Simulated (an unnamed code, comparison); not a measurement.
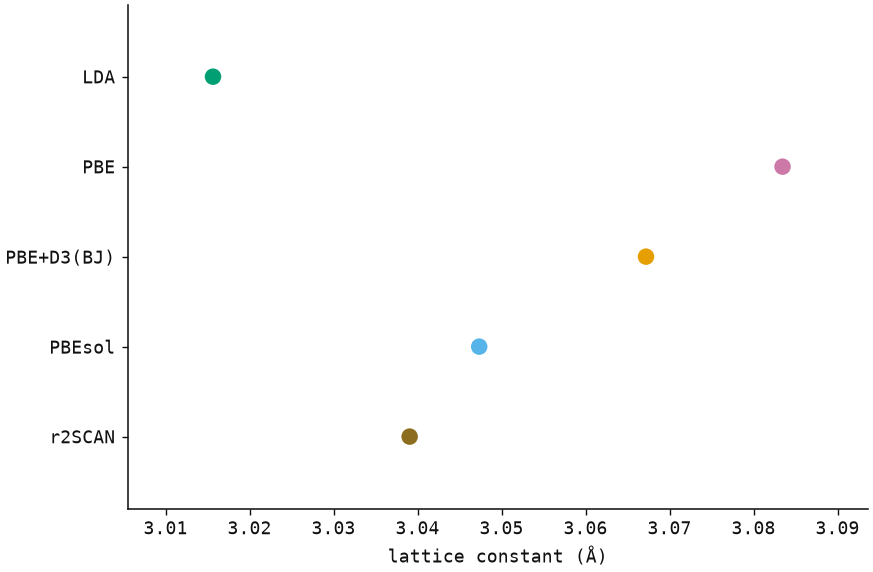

The plot gives the lattice constant b (C2/m, standard setting) of Ga₂O₃ (beta, monoclinic), space group C2/m (No. 12) by several levels of theory; the measured value is left out.

How it was computed, with the unnamed code: density functional and related methods for the ideal system with static nuclei, beside a published experiment.

```tsv
setting	value
measurement temperature	300 K
```

The measurement: XRD Rietveld refinement.

Settings: LDA: 420 eV, k mesh 10×10×6, own relaxed cell; PBE: 420 eV, k mesh 10×10×6, own relaxed cell; PBE+D3(BJ): 420 eV, k mesh 10×10×6, own relaxed cell; PBEsol: 420 eV, k mesh 10×10×6, own relaxed cell; r2SCAN: 500 eV, k mesh 8×8×4, own relaxed cell.

**What does the experiment give, and which level comes nearest?**

The measured value is 3.0384 ± 0.0005 Å. Nearest: r2SCAN. From nearest to farthest: r2SCAN 3.039 (under 0.05 % off); PBEsol 3.047 (+0.3 %); LDA 3.016 (−0.7 %); PBE+D3(BJ) 3.067 (+0.9 %); PBE 3.083 (+1.5 %) (values in Å). The measurement lies within the span of the levels: LDA falls short and PBE overshoots, the usual pattern of over- and underbinding.

Keep in mind: about the measurement: refined in an unmilled two-phase mixture with alpha-Fe2O3; about the measurement and the calculation: same cell edge of the same monoclinic phase in the same C2/m setting; measured at 300 K, computed for static nuclei.

Wall times with 10 atoms in the input, where recorded: r2SCAN single point, 5.5 s on 8 threads; r2SCAN cell relaxation, 57 s on 8 threads; PBE+D3(BJ) cell relaxation, 58 s on 8 threads; LDA cell relaxation, 66 s on 8 threads; PBE cell relaxation, 67 s on 4 threads; PBEsol cell relaxation, 72 s on 4 threads. They ran on Arm Neoverse V2 or Intel Xeon Platinum 8375C (Ice Lake). Each time covers all that its run computed. The hosts were shared, and the unnamed code was a development build.
